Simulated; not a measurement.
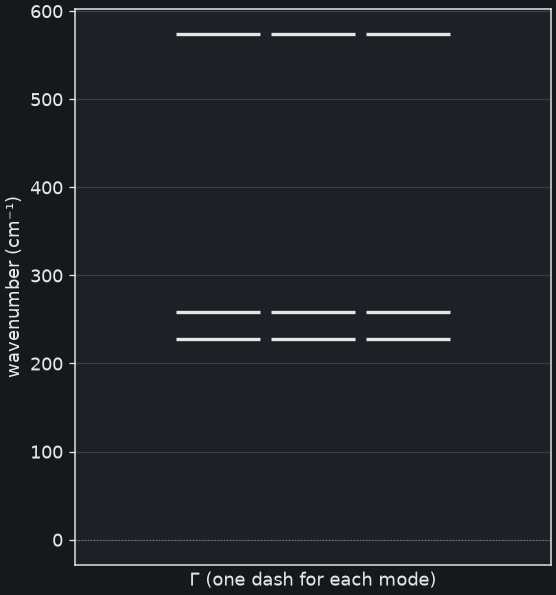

The picture above shows the zone-centre optical phonon frequencies (the three acoustic modes are left out) for TaF₃, space group Pm-3m (No. 221).

The given structure:
```yaml
crystal:
  lattice:
    - [4.03585, 0.00000, 0.00000]
    - [0.00000, 4.03585, 0.00000]
    - [0.00000, 0.00000, 4.03585]
  atoms:
    - { symbol: Ta, position: [0.00000, 0.00000, 0.00000] }
    - { symbol: F, position: [0.50000, 0.00000, 0.00000] }
    - { symbol: F, position: [0.00000, 0.50000, 0.00000] }
    - { symbol: F, position: [0.00000, 0.00000, 0.50000] }
```

Calculation: harmonic phonon frequencies at the zone centre with atoms at rest in the given cell, without the long-range term of polar modes, the three translations left out, imaginary frequencies are negative; plane waves with PAW datasets, Γ-centred k mesh. Level: LDA, no spin polarisation.

wave cutoff 420 eV; k mesh 10×10×10; occupations Fermi–Dirac; smearing width 0.15 eV; pressure 0 GPa; phonon method linear response.

This calculation gives: highest mode 573.6 cm⁻¹ and lowest optical mode 228.2 cm⁻¹.

Now the level changes from LDA to PBEsol, and the cell is that level's own (16.99 against 16.43 Å³/atom). Predict the effect.

The highest mode falls from 573.6 to 540.7 cm⁻¹ (−5.7 %) and the lowest optical mode falls from 228.2 to 223.8 cm⁻¹ (−1.9 %).

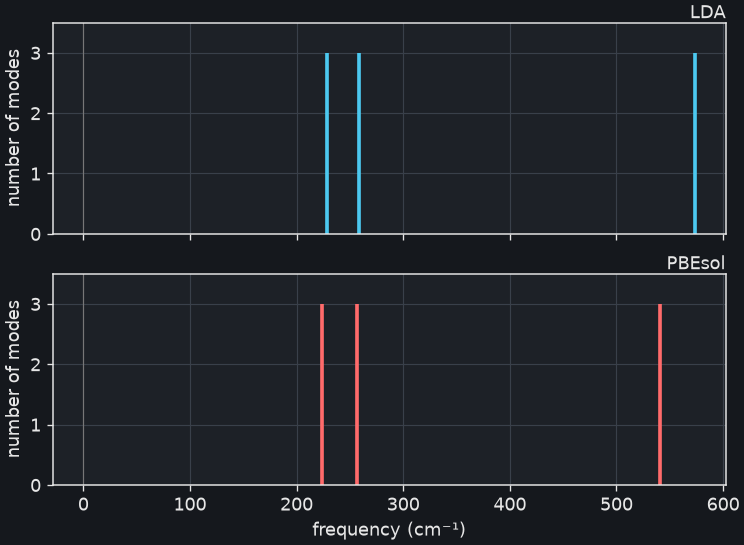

The two results together.

For both, limits of the calculation: metal sensitive to the k mesh.

Wall-clock times: LDA phonon run, 2 min on one thread (processor not recorded); PBEsol phonon run, 2.2 min on one thread of Arm Neoverse V1. Launch command of the longer: `dft run input.yaml --threads 1 --pin off --max-ram 3072MiB --backend cpu --events-out ev --progress --plain --runs-dir out`. The times give a sense of scale, and aren't a controlled comparison. Some hosts were shared, and the program was a development build.
